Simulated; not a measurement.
# Run report: ScAs, molecular dynamics (part 1 of 2)

- system: ScAs (Fm-3m, 4 atoms in the cell)
- method: DFT, LDA, PAW with the program's default frozen-core files, scalar-relativistic, no spin polarisation

The structure derives from an entry of the Crystallography Open Database. It belongs to a series of runs on one base structure; here: 15 steps of 1.5 fs from 300 K. Figures and captions count atoms from 1; the log counts them from 0 in places.

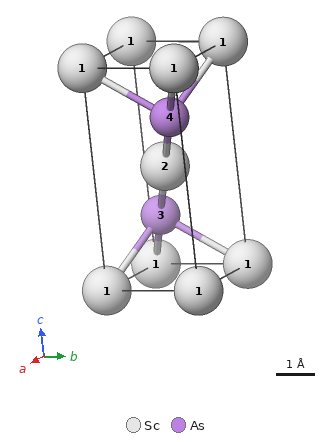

The structure as given in the input (ball-and-stick view of the reduced cell, seen slightly off an axis; atoms are numbered from 1 in the order of the input). An atom can appear more than once, as a periodic image. Near neighbours in the periodic cell (some may lie outside the picture): Sc has 6 As at 2.73 Å; As has 6 Sc at 2.73 Å.

Input file:
```yaml
crystal:
  lattice:
    - [0.0, 5.464, 5.464]
    - [2.732, 0.0, 2.732]
    - [2.732, 2.732, 0.0]
  atoms:
    - { symbol: Sc, position: [0.0, 0.0, 0.0] }
    - { symbol: Sc, position: [0.5, 0.0, 0.0] }
    - { symbol: As, position: [0.25, 0.5, 0.5] }
    - { symbol: As, position: [0.75, 0.5, 0.5] }
kpoints:
  mp_grid: { grid: [3, 6, 6] }
scf:
  occupations: { method: fermi_dirac, width: 0.08 }
hamiltonian:
  xc: lda
  pseudopotentials: { kind: paw }
output:
  forces: true
  stress: true
md:
  timestep: 1.5
  n_steps: 15
  ensemble: nve
  temperature: 300
  initial_velocities: maxwell_boltzmann
  seed: 609718
```

Hardware: 2 threads of Arm Neoverse V2, 24 GiB of memory available, shared host.

Run as:
```bash
dft run input.yaml --threads 2 --pin off --max-ram 4096MiB --backend cpu --events-out ev --progress --plain --runs-dir out
```

What the program printed:
```
Warning: md: disabling space-group detection — thermal motion breaks the input geometry's symmetry, so no spatial operation reduces the k-mesh or symmetrises the density; time reversal is kept, so that k and −k are solved as one point where they differ and the mesh holds both, and exact exchange and, on two spinor components, a DFT+U term hold to it where the run has them: on two components no moment then forms, and a state that bears one, which a typed moment (crystal.atoms[].spin; refused beside efield: under a hybrid functional) reaches, can lie lower, under hf by electronvolts; crystal.symmetry.detect: false (a key that needs symmetry detection or time reversal refuses this as the deck is read) with time_reversal: false beside it drops time reversal too
Warning: output.stress: scf.convergence.dr2_threshold = 4e-9 eV (the default of an md: trajectory) is looser than the 4e-10 eV advised for a printed stress (1e-10 eV for each atom of the cell: 4). What an SCF threshold leaves in a stress goes as its square root, and in the free energy as the threshold itself, and one threshold admits the most on a small cell: of the crystals measured, under no hybrid functional and no lock of the moments, on runs that ended without the residual-converged pass, on stresses that held no estimate of that error, the worst erred by over 100 MPa in a component at 1e-7 eV an atom and by under 5 at 1e-10. Set scf.convergence.dr2_threshold to 4e-10 eV or tighter. The threshold is an SCF's pass mark: one that does not reach it within its budget of iterations ends unconverged, or closes short of it on a stop that the run arms, and scf.convergence.dr2_threshold's page says what that costs each kind of run
Engine: dft, aarch64-unknown-linux-gnu
Pseudopotentials: kind: paw
Pseudopotential: Sc, paw, valence charge 11, recommended cutoff 420 eV (normal), Sc.paw
Pseudopotential: As, paw, valence charge 15, recommended cutoff 420 eV (normal), As.paw
Functional definition: SPW92
  exchange = slater_x
  correlation = pw_c
Crystal: 4 atoms, lattice volume = 81.565 Å³
Basis set: ecut = 420 eV, 1617 PW (Γ)
Bands: 32, of which v1, the nominal top of the filled ones, is band 26 counted from 1 (25 counted from 0)
Symmetry: 1 space group operations
k-points: 56 of 108 (time reversal used)
Non-local potential: Sc, projectors of the file, l = 0: 3, l = 1: 2, l = 2: 3, l = 3: 1
Non-local potential: As, projectors of the file, l = 0: 2, l = 1: 2, l = 2: 3, l = 3: 1
PAW form: soft (Blöchl's): semilocal exchange-correlation on the pseudo side does not see the compensation charge
PAW frozen core: Sc, regenerated for the run's functional, and the local potential with it (the file was generated under x = pbe(κ = 0.804, μ = 0.2195149727645171), c = pbe(β = 0.06672455060314922))
PAW frozen core: As, regenerated for the run's functional, and the local potential with it (the file was generated under x = pbe(κ = 0.804, μ = 0.2195149727645171), c = pbe(β = 0.06672455060314922))
PAW one-centre angular grid: Sc, 590 points (default); XC on 64 Gauss nodes
PAW one-centre angular grid: As, 590 points (default); XC on 64 Gauss nodes
Initial density: superposition of atomic densities (neutral atoms: chi_scale 0, normalization atom), corrected by the library's trained network
Initial wavefunctions: pseudopotential atomic-orbital guess
Functional: x = slater, c = lda
SCF iter   1: F=—  HF=-13731.153013 eV  |F-HF|=—  |Δ(HF+E_count)|=         —  Δρ=4.69e-3  dr2=9.57e-3  ethr=1.77e-3  ⟨swp⟩=5.6  Hψ=6058  notcnv=0
preconditioner: auto → Resta (q_TF=auto, 2.531 Å⁻¹)  ε∞=7.5  [insulator: Δε(μ)=0.744 eV  Ē_g=6.468 eV  σ=0.080 eV  W_gap=0.59  n_scr=28 (ndim 8)  ℏωp=16.4 eV  f_vac=0.000  D(μ)=0.96/eV (n_scr^D=2)  ε∞_Penn≈7.5]
SCF iter   2: F=—  HF=-13731.150573 eV  |F-HF|=—  |Δ(HF+E_count)|=   2.44e-3  Δρ=2.37e-3  dr2=2.35e-3  ethr=1.84e-5  ⟨swp⟩=2.9  Hψ=3652  notcnv=0
SCF iter   3: F=—  HF=-13731.150252 eV  |F-HF|=—  |Δ(HF+E_count)|=   3.21e-4  Δρ=8.16e-4  dr2=3.59e-4  ethr=4.52e-6  ⟨swp⟩=1.0  Hψ=1774  notcnv=0  defer=3
SCF iter   4: F=—  HF=-13731.150196 eV  |F-HF|=—  |Δ(HF+E_count)|=   5.64e-5  Δρ=1.10e-4  dr2=1.50e-5  ethr=6.90e-7  ⟨swp⟩=2.4  Hψ=2655  notcnv=0  defer=3
SCF iter   5: F=—  HF=-13731.150184 eV  |F-HF|=—  |Δ(HF+E_count)|=   1.23e-5  Δρ=6.22e-5  dr2=1.93e-6  ethr=2.89e-8  ⟨swp⟩=2.0  Hψ=3121  notcnv=0  defer=9
SCF iter   6: F=—  HF=-13731.150183 eV  |F-HF|=—  |Δ(HF+E_count)|=   8.72e-7  Δρ=1.74e-5  dr2=2.04e-7  ethr=3.72e-9  ⟨swp⟩=2.5  Hψ=2910  notcnv=0  defer=9
SCF iter   7: F=—  HF=-13731.150183 eV  |F-HF|=—  |Δ(HF+E_count)|=   1.82e-8  Δρ=2.63e-6  dr2=6.91e-9  ethr=3.93e-10  ⟨swp⟩=3.0  Hψ=3172  notcnv=0  defer=9
SCF iter   8: F=-13731.150183 eV  HF=-13731.150183 eV  |F-HF|=3.65e-9  |Δ(HF+E_count)|=   1.19e-9  Δρ=1.39e-6  dr2=3.95e-9  ethr=7.69e-12  ⟨swp⟩=3.5  Hψ=4991  notcnv=0
SCF 1 converged in 8 iterations: F = -13731.150183 eV  dr2 = 3.95e-9
  greatest PAW one-centre occupation: 0.999 electrons in one spin orbital (limit 2), on the As atom at site 3 (counted from 0), in its partial waves of l = 2
md step     0: t =     0.00 fs  T =   300.0 K  F+E_penalty+E_count = -13731.15018284 eV  E_kin = 0.116334 eV  conserved = -13731.03384884 eV  P_inst = -5.1245 GPa  (8 SCF iters)
Initial density: handed on by an earlier stage of this run
Initial wavefunctions: those handed on with the density
iter 1 solved again at ethr=4.60e-7 eV; its pass at ethr=3.10e-3 eV (dr2=2.39e-4 eV) is discarded
SCF iter   1: F=—  HF=-13731.149874 eV  |F-HF|=—  |Δ(HF+E_count)|=         —  Δρ=5.36e-4  dr2=3.20e-4  ethr=4.60e-7  ⟨swp⟩=2.1  Hψ=8820  notcnv=0
preconditioner: auto → Resta (q_TF=auto, 2.531 Å⁻¹)  ε∞=7.5  [insulator: Δε(μ)=0.743 eV  Ē_g=6.443 eV  σ=0.080 eV  W_gap=0.63  n_scr=28 (ndim 8)  ℏωp=16.4 eV  f_vac=0.000  D(μ)=0.98/eV (n_scr^D=2)  ε∞_Penn≈7.5]
SCF iter   2: F=—  HF=-13731.149810 eV  |F-HF|=—  |Δ(HF+E_count)|=   6.44e-5  Δρ=2.78e-4  dr2=7.64e-5  ethr=4.60e-7  ⟨swp⟩=2.0  Hψ=2101  notcnv=0
SCF iter   3: F=—  HF=-13731.149789 eV  |F-HF|=—  |Δ(HF+E_count)|=   2.07e-5  Δρ=6.05e-5  dr2=6.85e-6  ethr=1.47e-7  ⟨swp⟩=2.6  Hψ=2826  notcnv=0
SCF iter   4: F=—  HF=-13731.149785 eV  |F-HF|=—  |Δ(HF+E_count)|=   3.85e-6  Δρ=2.06e-5  dr2=5.37e-7  ethr=1.32e-8  ⟨swp⟩=2.0  Hψ=3140  notcnv=0
SCF iter   5: F=—  HF=-13731.149784 eV  |F-HF|=—  |Δ(HF+E_count)|=   8.54e-7  Δρ=7.93e-6  dr2=6.10e-8  ethr=1.03e-9  ⟨swp⟩=2.0  Hψ=2246  notcnv=0
SCF iter   6: F=—  HF=-13731.149784 eV  |F-HF|=—  |Δ(HF+E_count)|=   1.06e-8  Δρ=3.04e-6  dr2=1.08e-8  ethr=1.17e-10  ⟨swp⟩=2.4  Hψ=3043  notcnv=0
SCF iter   7: F=-13731.149784 eV  HF=-13731.149784 eV  |F-HF|=1.73e-10  |Δ(HF+E_count)|=   2.00e-9  Δρ=8.61e-7  dr2=7.18e-10  ethr=7.69e-12  ⟨swp⟩=4.0  Hψ=5649  notcnv=0
SCF 2 converged in 7 iterations: F = -13731.149784 eV  dr2 = 7.18e-10
md step     1: t =     1.50 fs  T =   299.0 K  F+E_penalty+E_count = -13731.14978441 eV  E_kin = 0.115936 eV  conserved = -13731.03384876 eV  P_inst = -5.1229 GPa  (7 SCF iters)
[... from here on the SCF iterations and repeated set-up lines of each step are left out, up to the last step ...]
SCF 3 converged in 7 iterations: F = -13731.148592 eV  dr2 = 7.17e-10
md step     2: t =     3.00 fs  T =   295.9 K  F+E_penalty+E_count = -13731.14859240 eV  E_kin = 0.114745 eV  conserved = -13731.03384783 eV  P_inst = -5.1181 GPa  (7 SCF iters)
SCF 4 converged in 7 iterations: F = -13731.146621 eV  dr2 = 5.88e-10
md step     3: t =     4.50 fs  T =   290.8 K  F+E_penalty+E_count = -13731.14662145 eV  E_kin = 0.112775 eV  conserved = -13731.03384611 eV  P_inst = -5.1101 GPa  (7 SCF iters)
SCF 5 converged in 7 iterations: F = -13731.143899 eV  dr2 = 5.73e-10
md step     4: t =     6.00 fs  T =   283.8 K  F+E_penalty+E_count = -13731.14389891 eV  E_kin = 0.110055 eV  conserved = -13731.03384364 eV  P_inst = -5.0991 GPa  (7 SCF iters)
SCF 6 converged in 2 iterations: F = -13731.140465 eV  dr2 = 1.98e-9
md step     5: t =     7.50 fs  T =   275.0 K  F+E_penalty+E_count = -13731.14046452 eV  E_kin = 0.106624 eV  conserved = -13731.03384046 eV  P_inst = -5.0851 GPa  (2 SCF iters)
SCF 7 converged in 3 iterations: F = -13731.136370 eV  dr2 = 1.17e-10
md step     6: t =     9.00 fs  T =   264.4 K  F+E_penalty+E_count = -13731.13636978 eV  E_kin = 0.102533 eV  conserved = -13731.03383664 eV  P_inst = -5.0683 GPa  (3 SCF iters)
SCF 8 converged in 2 iterations: F = -13731.131677 eV  dr2 = 2.02e-10
md step     7: t =    10.50 fs  T =   252.3 K  F+E_penalty+E_count = -13731.13167713 eV  E_kin = 0.097845 eV  conserved = -13731.03383224 eV  P_inst = -5.0490 GPa  (2 SCF iters)
SCF 9 converged in 2 iterations: F = -13731.126459 eV  dr2 = 2.95e-10
md step     8: t =    12.00 fs  T =   238.9 K  F+E_penalty+E_count = -13731.12645898 eV  E_kin = 0.092632 eV  conserved = -13731.03382731 eV  P_inst = -5.0273 GPa  (2 SCF iters)
SCF 10 converged in 2 iterations: F = -13731.120797 eV  dr2 = 1.50e-10
md step     9: t =    13.50 fs  T =   224.3 K  F+E_penalty+E_count = -13731.12079650 eV  E_kin = 0.086975 eV  conserved = -13731.03382190 eV  P_inst = -5.0037 GPa  (2 SCF iters)
SCF 11 converged in 7 iterations: F = -13731.114778 eV  dr2 = 3.90e-10
md step    10: t =    15.00 fs  T =   208.8 K  F+E_penalty+E_count = -13731.11477824 eV  E_kin = 0.080962 eV  conserved = -13731.03381606 eV  P_inst = -4.9783 GPa  (7 SCF iters)
SCF 12 converged in 2 iterations: F = -13731.108499 eV  dr2 = 1.68e-9
md step    11: t =    16.50 fs  T =   192.6 K  F+E_penalty+E_count = -13731.10849860 eV  E_kin = 0.074689 eV  conserved = -13731.03380989 eV  P_inst = -4.9516 GPa  (2 SCF iters)
SCF 13 converged in 3 iterations: F = -13731.102056 eV  dr2 = 1.50e-10
md step    12: t =    18.00 fs  T =   176.0 K  F+E_penalty+E_count = -13731.10205624 eV  E_kin = 0.068253 eV  conserved = -13731.03380360 eV  P_inst = -4.9239 GPa  (3 SCF iters)
SCF 14 converged in 2 iterations: F = -13731.095552 eV  dr2 = 1.21e-9
md step    13: t =    19.50 fs  T =   159.3 K  F+E_penalty+E_count = -13731.09555231 eV  E_kin = 0.061755 eV  conserved = -13731.03379733 eV  P_inst = -4.8956 GPa  (2 SCF iters)
SCF 15 converged in 3 iterations: F = -13731.089089 eV  dr2 = 4.52e-10
md step    14: t =    21.00 fs  T =   142.6 K  F+E_penalty+E_count = -13731.08908862 eV  E_kin = 0.055297 eV  conserved = -13731.03379113 eV  P_inst = -4.8670 GPa  (3 SCF iters)
iter 1 solved again at ethr=1.83e-7 eV; its pass at ethr=3.10e-3 eV (dr2=9.52e-5 eV) is discarded
SCF iter   1: F=—  HF=-13731.082806 eV  |F-HF|=—  |Δ(HF+E_count)|=         —  Δρ=3.62e-4  dr2=1.25e-4  ethr=1.83e-7  ⟨swp⟩=2.4  Hψ=8647  notcnv=0
preconditioner: auto → Resta (q_TF=auto, 2.531 Å⁻¹)  ε∞=7.5  [insulator: Δε(μ)=0.713 eV  Ē_g=6.439 eV  σ=0.080 eV  W_gap=0.58  n_scr=28 (ndim 8)  ℏωp=16.4 eV  f_vac=0.000  D(μ)=0.97/eV (n_scr^D=2)  ε∞_Penn≈7.5]
SCF iter   2: F=—  HF=-13731.082779 eV  |F-HF|=—  |Δ(HF+E_count)|=   2.65e-5  Δρ=1.91e-4  dr2=3.20e-5  ethr=1.83e-7  ⟨swp⟩=2.0  Hψ=2064  notcnv=0
SCF iter   3: F=—  HF=-13731.082769 eV  |F-HF|=—  |Δ(HF+E_count)|=   1.01e-5  Δρ=5.56e-5  dr2=5.71e-6  ethr=6.15e-8  ⟨swp⟩=2.0  Hψ=2242  notcnv=0
SCF iter   4: F=—  HF=-13731.082768 eV  |F-HF|=—  |Δ(HF+E_count)|=   1.27e-6  Δρ=1.37e-5  dr2=2.35e-7  ethr=1.10e-8  ⟨swp⟩=2.1  Hψ=2851  notcnv=0
SCF iter   5: F=—  HF=-13731.082766 eV  |F-HF|=—  |Δ(HF+E_count)|=   2.04e-6  Δρ=5.41e-6  dr2=2.06e-8  ethr=4.52e-10  ⟨swp⟩=2.0  Hψ=2244  notcnv=0
SCF iter   6: F=-13731.082766 eV  HF=-13731.082766 eV  |F-HF|=2.34e-9  |Δ(HF+E_count)|=   3.15e-9  Δρ=1.51e-6  dr2=2.47e-9  ethr=7.69e-12  ⟨swp⟩=4.0  Hψ=6201  notcnv=0
SCF 16 converged in 6 iterations: F = -13731.082766 eV  dr2 = 2.47e-9
md step    15: t =    22.50 fs  T =   126.3 K  F+E_penalty+E_count = -13731.08276583 eV  E_kin = 0.048981 eV  conserved = -13731.03378503 eV  P_inst = -4.8386 GPa  (6 SCF iters)
```

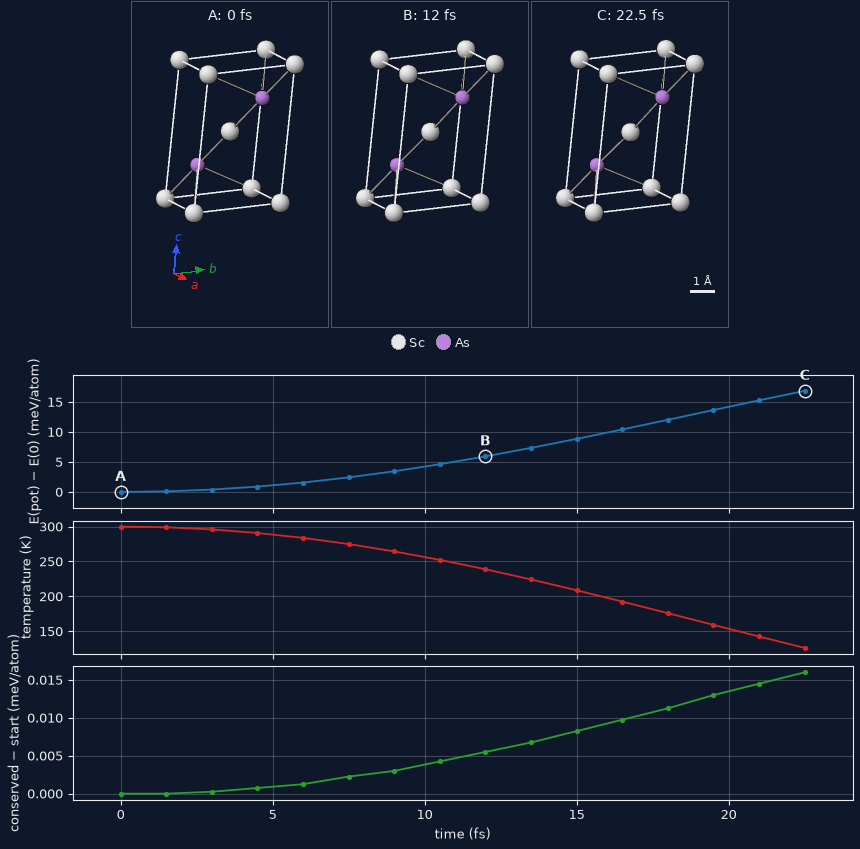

Frames of the molecular dynamics (ball-and-stick, reduced simulation cell, seen slightly off an axis) above the curves, on which the letters mark them. The trajectory kept here has 16 frames over 22.5 fs. The temperature starts at 300 K, ranges from 126 to 300 K and averages 184 K over the second half. The potential energy ends 16.9 meV/atom above its first value. The conserved quantity stays within 0.016 meV/atom. With the common drift removed, the root-mean-square displacement is 0.07 Å.

```
SCF converged after 6 iterations
Free energy (F): -13731.082766 eV
Harris-Foulkes:  -13731.082766 eV  (|F-HF|=2.34e-9)
Internal energy: -13731.063485 eV  (E = F + TS)
E sigma→0 (E₀):  -13731.073125 eV
Entropy (-TS):   -0.019281 eV (-4.820 meV/atom)
Fermi energy:    10.561755 eV
--- Per-component energies (eV) ---
  E_band       = -735.794516
  E_kinetic    = 733.763460
  E_local      = -4871.158371  (includes V_loc(G=0)·N_el)
  E_nonlocal   = -1160.611510
  E_hartree    = 2381.621648
  E_xc         = -368.079620
  E_vxc        = -421.385283  (∫ρ·V_xc dr)
  E_paw        = -5326.750464  (= ΣΔE_a)
  E_vpaw       = 220.353970  (= ΣTr[D̂ρ^β])
  E_aug_tail   = 0.000038  (compensation charges beyond the density's cutoff)
  E_ewald      = -5124.608972
  E_core_change = 4.760306  (= ΣΔE_core)
  E_smearing   = -0.019281  (= −TS)
  E_closure    = -0.000000  (closes the sum)
  Σ components = -13731.082766   (vs F -13731.082766, Δ=0.00e0)
```

Timing: the run behind this (4 atoms in its input) took 79 s on 2 threads of Arm Neoverse V2. The machine was shared, and the program was a development build.
